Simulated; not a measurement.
# C₈N: single-point calculation (part 3 of 3)

C₈N (slab, 9 atoms in the cell); DFT PBEsol, scalar-relativistic, plane waves, PAW, spin-polarised; cutoff 420 eV, 12×12×1 k-mesh, Gaussian smearing of 0.05 eV, collinear spins. The structure derives from an entry of the Crystallography Open Database. It belongs to a series of runs on one base structure; here: N lifted by +2.00 A from its best place.

Geometry of the input (Å; fractional positions):
```
2.4988  0.0000  0.0000
-1.2494  2.1640  0.0000
0.0000  0.0000  25.7639
C  0.3333  0.6667  0.3299
C  0.6667  0.3333  0.3502
C  0.6667  0.3333  0.4107
C  0.3333  0.6667  0.4310
C  0.3333  0.6667  0.5398
C  0.6667  0.3333  0.5404
C  0.6667  0.3333  0.6885
C  0.3333  0.6667  0.6885
N  0.5833  1.1667  0.8216
```

```
at 5 of the mixer's solves, the last at iteration 22, it left a direction of its history that read negative out of its fit and stepped the other way along it
WARN: The output density's exchange-correlation potential varies sharply where the density is thin. Do not read a vacuum level from v_tot or v_xc, or from such a field of the output density. On a cell that repeats whose density bears no net charge and no dipole along the vacuum's axis use v_es (v_loc + v_h of the components); under efield.dipole_correction with no amplitude use v_es + v_field, which holds any external_charges[].barrier, or the levels of the report's work_function block, which leave it out; under a non-zero efield.amplitude the vacuum is tilted and has no level; on a cell that repeats and bears such a dipole with no correction it is tilted too, and efield.dipole_correction with no amplitude gives each side of its ramp a level where efield: is served; in a cell that repeats whose density bears a net charge (total_charge, or a fill off its count) it is curved and has none; of a slab under crystal.periodic whose density bears no net charge use v_es, which has a level on each side, short of where the two are joined; of another it falls or rises all the way out and has none; of a slab beside external_charges read slab_vacuum_level instead, which it has where they leave it neutral. The grid or the basis barely resolves most such structure, and the values can differ between equally converged runs; as a rule a tighter scf.convergence.dr2_threshold does not remove it. Where the density itself ripples (under the LDA too) a higher basis.ecutwfc lessens it. The files hold the spikes' plane waves up to the density's cutoff. Files: v_tot_of_output_density and the like, and their columns of v_z.tsv (output.write_potential); v_xc_of_output_density and the like, and their columns of v_comp_z.tsv (output.write_potential_components). Measured: with its Gaussian average of σ = 0.25 Å subtracted twice, the exchange-correlation potential is over 0.1 eV at 1272 of the grid points where the equally averaged density (valence and model cores) is under 1e-3 e/Å³, and 0.992 eV at the most among them, at an averaged density of 2.8e-7 e/Å³. The input density's (outcome.potential() and, of a run that writes arrays, v_tot and v_xc) is over 0.1 eV, so measured, at 393 points of its own thin density, 0.604 eV at the most. See output.write_potential in the manual, Limitations
SCF converged after 35 iterations
an eigenvalue changed by more than its tolerance at an iteration that met the thresholds in force, so the SCF went on 1 time: the last check found none over its tolerance
Magnetization: 1.2350 μB (19.1175 up, 17.8825 down)
Absolute magnetization: 2.6037 μB (∫|ρ↑−ρ↓|, with the PAW one-centre terms)
Spin contamination: 0.5430 ħ² per cell (⟨S²⟩ above its minimum at these occupations)
Per-site moments (μB) at R_I (Å): [(0.27300580637456656, 0.632953651121265), (-0.0345583844748877, 0.632953651121265), (0.037370292027682314, 0.6329536514832316), (-0.2556949919639516, 0.6329536514832316), (0.01600959091273926, 0.5951427275179203), (-0.03905333433301284, 0.5951427275179203), (0.00020256485860275933, 0.5951102397335227), (0.002233371188244443, 0.5951102397335227), (1.0794341753222754, 1.0307611694693553)]
Free energy (F): -2342.399173 eV
Harris-Foulkes:  -2342.399173 eV  (|F-HF|=1.28e-8)
Internal energy: -2342.397802 eV  (E = F + TS)
E sigma→0 (E₀):  -2342.398488 eV
Entropy (-TS):   -0.001371 eV (-0.152 meV/atom)
Fermi energy:    0.844178 eV
Dipole field:    D = -0.054167 V/Å  (p = -0.041705 e·Å, saw-weighted, corrected)
Work function:   Φ+ = 7.0408 eV   Φ− = 5.6451 eV
Levels:          The Fermi level and band energies are counted from a zero that moves with the ramp; work functions are not
--- Per-component energies (eV) ---
  E_band       = -264.380190
  E_kinetic    = 829.422396
  E_local      = -19998.568353  (includes V_loc(G=0)·N_el)
  E_nonlocal   = 263.802322
  E_hartree    = 9626.154133
  E_xc         = -433.078284
  E_vxc        = -539.764552  (∫ρ·V_xc dr)
  E_paw        = -882.097066  (= ΣΔE_a)
  E_vpaw       = -69.808325  (= ΣTr[D̂ρ^β])
  E_aug_tail   = 0.000128  (compensation charges beyond the density's cutoff)
  E_efield     = 0.001130  (sawtooth field / dipole correction)
  E_vefield    = -1.783444  (∫n·V_field dr)
  E_ewald      = 8251.768890
  E_core_change = 0.196903  (= ΣΔE_core)
  E_smearing   = -0.001371  (= −TS)
  E_closure    = -0.000000  (closes the sum)
  Σ components = -2342.399173   (vs F -2342.399173, Δ=0.00e0)
--- Forces (eV/Å), atoms counted from 1 ---
  atom   1  C     -0.00000000     0.00000201     3.98607209
  atom   2  C      0.00000000    -0.00000023    -5.58963570
  atom   3  C      0.00000000    -0.00000055     5.48741812
  atom   4  C     -0.00000000    -0.00000397    -3.95010918
  atom   5  C     -0.00000000    -0.00009165     0.04949043
  atom   6  C      0.00000000     0.00007795     0.00554607
  atom   7  C     -0.00000000    -0.00004365     0.02481085
  atom   8  C     -0.00000000    -0.00013719     0.01406404
  atom   9  N      0.00000000     0.00019729    -0.02776122
  max |Σ_I F_I| component: 1.04e-4 eV/Å
--- Stress (GPa, compression-positive) ---
       -9.688385      -0.000000       0.000000
       -0.000000      -9.688593       0.000833
        0.000000       0.000833      -1.707222
  P = ⅓ Tr σ = -7.0281 GPa (-70.281 kbar)
--- Band table (eV; the first three rows and the last of 86) ---
  k-point 0 ↑: bands = ["-19.4083", "-18.1685", "-17.6936", "-16.1784", "-13.8006", "-9.1186", "-6.4648", "-5.7966", "-2.1149", "-2.0219", "-2.0219", "-1.8825", "-1.5641", "-1.5641", "-0.9189", "-0.9189", "0.7825", "0.7825", "2.5357", "2.8308", "2.8311", "6.0649", "6.2919", "7.4807", "7.7253", "7.7253", "8.1329", "9.0376", "9.0376"]
  k-point 1 ↑: bands = ["-19.2363", "-18.0081", "-17.5335", "-16.0153", "-13.6701", "-8.9634", "-6.2771", "-5.6088", "-2.6636", "-2.3494", "-2.2053", "-2.0059", "-1.8913", "-1.8344", "-1.6954", "-1.2635", "0.0728", "0.4543", "2.4314", "2.5958", "2.7455", "6.2638", "6.4704", "7.6372", "7.7735", "8.2172", "8.3598", "9.0814", "9.4107"]
  k-point 2 ↑: bands = ["-18.7225", "-17.5287", "-17.0552", "-15.5275", "-13.2910", "-8.5149", "-5.7210", "-5.0510", "-4.2742", "-3.8139", "-3.7520", "-3.1173", "-2.6584", "-2.0575", "-1.8831", "-1.6966", "-1.1201", "-0.3075", "1.3811", "2.5184", "2.5488", "6.8209", "6.9464", "7.6578", "8.3495", "8.9611", "9.0017", "9.3662", "9.4456"]
  k-point 42 ↓: bands = ["-14.9510", "-14.0217", "-13.5129", "-11.9067", "-9.8854", "-9.4202", "-9.2585", "-8.9220", "-7.8047", "-7.3271", "-7.3067", "-7.1593", "-5.2932", "-5.0752", "-1.9568", "-1.1334", "-0.6398", "0.2623", "1.4434", "2.0527", "2.7702", "3.7064", "4.2571", "8.0433", "10.1844", "10.8157", "11.3312", "12.0672", "12.3161"]
--- Löwdin populations: 9 sites ---
  site symbol       q [e]    m [muB]
     0      C      3.9460     0.6619
     1      C      4.0002    -0.1035
     2      C      4.0006     0.1043
     3      C      3.9769    -0.6101
     4      C      3.9532     0.0479
     5      C      3.9518    -0.0918
     6      C      3.9487    -0.0010
     7      C      3.9482     0.0041
     8      N      5.0292     1.2248
  spilling = 0.006628 (of n_electrons = 37.000000)
```

### File populations.tsv
```
# site	symbol	l	j	q_up	q_dn
# orbitals = lowdin
# n_electrons = 37.000000
# spilling = 0.006628
0	C	0_2S	-	0.581483	0.483958
0	C	1_2P	-	1.722464	1.158048
1	C	0_2S	-	0.469638	0.489714
1	C	1_2P	-	1.478710	1.562164
2	C	0_2S	-	0.490101	0.469413
2	C	1_2P	-	1.562369	1.478762
3	C	0_2S	-	0.488700	0.579195
3	C	1_2P	-	1.194667	1.714309
4	C	0_2S	-	0.461463	0.458384
4	C	1_2P	-	1.539068	1.494283
5	C	0_2S	-	0.457026	0.461508
5	C	1_2P	-	1.472947	1.560313
6	C	0_2S	-	0.459485	0.459548
6	C	1_2P	-	1.514331	1.515286
7	C	0_2S	-	0.459613	0.459398
7	C	1_2P	-	1.516527	1.512631
8	N	0_2S	-	0.995125	0.980102
8	N	1_2P	-	2.131894	0.922125
```

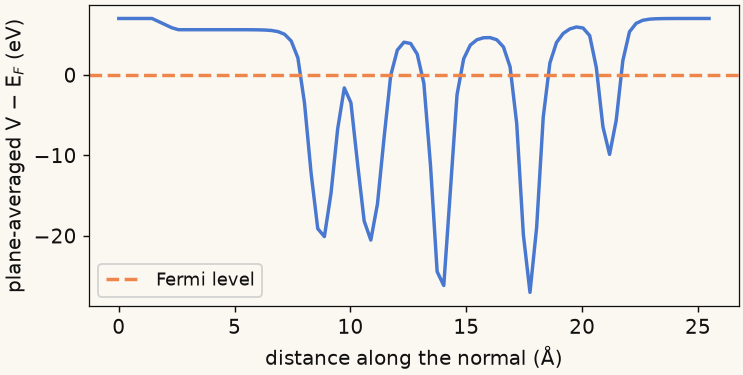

**Figure 1.** Plane average of the electrostatic potential energy of an electron across the cell, from the Fermi level. The vacuum level lies 7.04 eV above the Fermi level on the upper side and 5.65 eV on the lower.

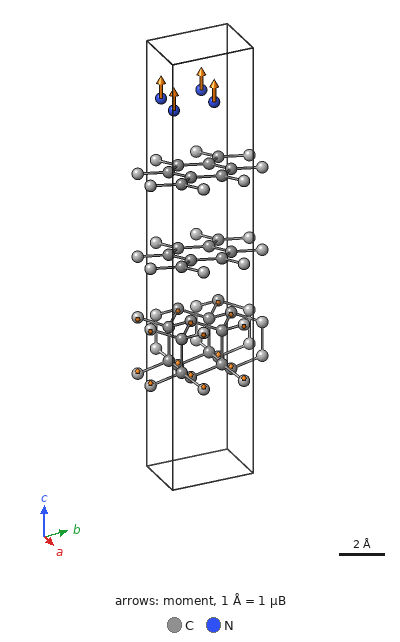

**Figure 2.** Magnetic moments of the sites as orange arrows (ball-and-stick view of the 2 × 2 repeat of the cell, with the vacuum cut short, seen slightly off an axis; neighbours outside the cell are drawn fainter); small moments hardly show. The run is collinear, so the axis drawn is arbitrary. Site moments: N9 (1.08 μB); C1 (0.27 μB); C4 (−0.26 μB). They are counted near the atoms and needn't add up to the moment of the cell. Atoms are counted from 1 in the order of the input.

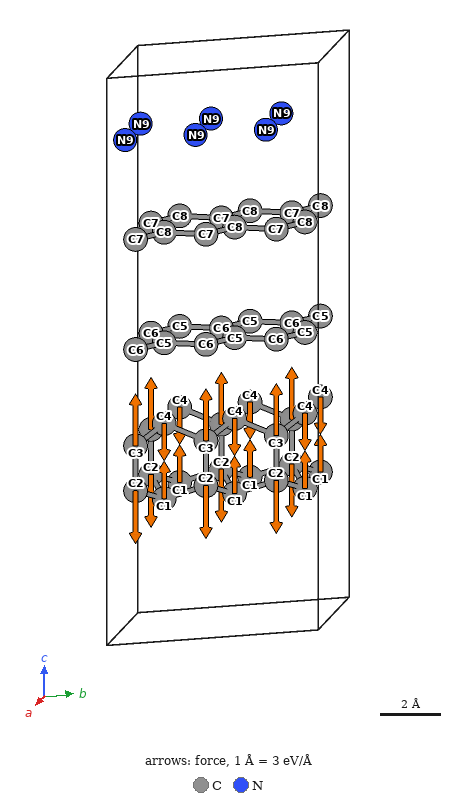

**Figure 3.** Forces on the atoms as orange arrows (ball-and-stick view of the 2 × 3 repeat of the cell, with the vacuum cut short, seen slightly off an axis; atoms are numbered from 1 in the order of the input); the smallest are left out. The largest act on C2 (5.59 eV/Å); C3 (5.49 eV/Å); C1 (3.99 eV/Å); C4 (3.95 eV/Å). The geometry is not a stationary point of this energy.

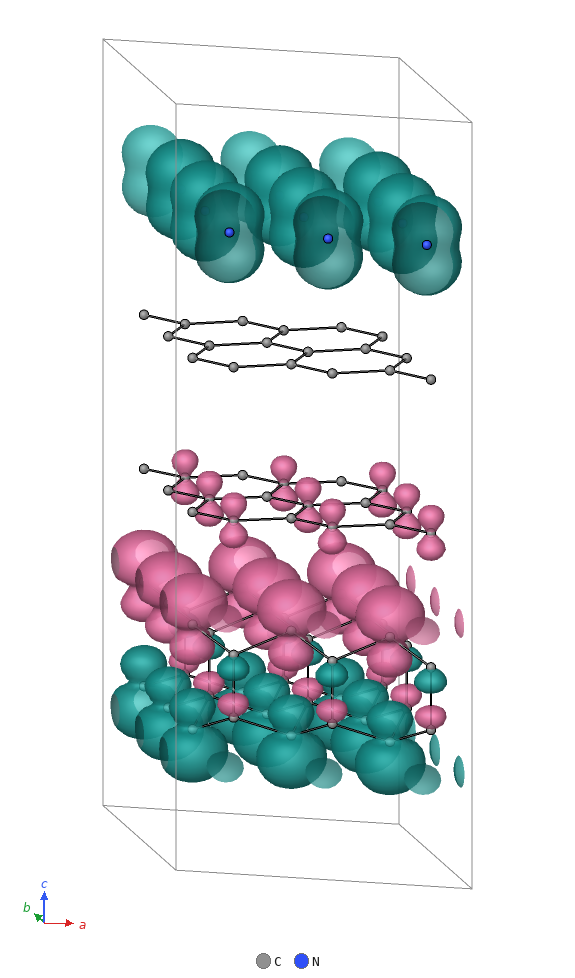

**Figure 4.** Isosurfaces of the spin density (up minus down) at +0.05 (teal) and −0.05 e/Å³ (pink), seen slightly off an axis. Sticks mark near contacts. The largest spin moments sit on N: +1.1 μB in one cell of 9 atoms. The cell of the calculation (9 atoms) carries 1.2 μB net. The fields are those of the smooth PAW valence density.

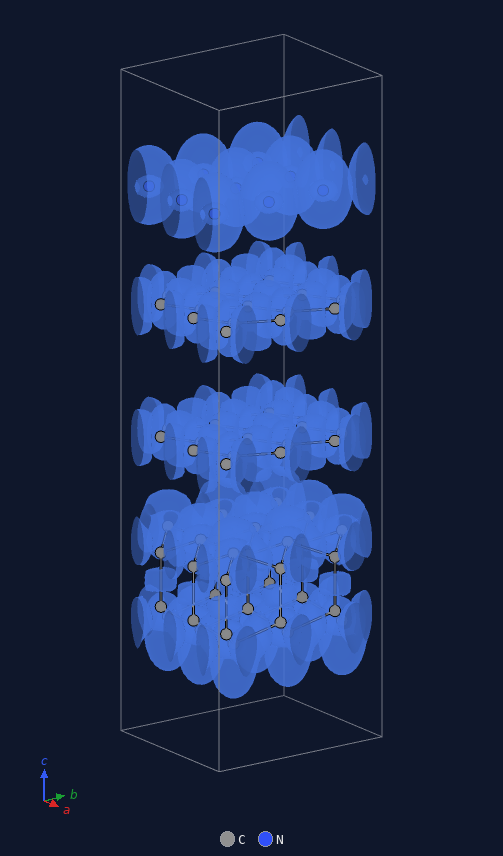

**Figure 5.** Isosurface of the electron localisation function at 0.7 (blue), seen slightly off an axis. Only the valence region is drawn (cores and ρ < 0.01 e/Å³ removed). Sticks mark near contacts.

The PBEsol single point behind this (9 atoms in its input) took 21 s on 2 threads of AMD EPYC 9R45 (Zen 5), with a peak memory of 0.6 GiB. Command: `dft run input.yaml --threads 2 --pin off --max-ram 5120MiB --backend cpu --events-out ev --progress --plain --runs-dir out`. The host was shared with other jobs. The program was a development build.
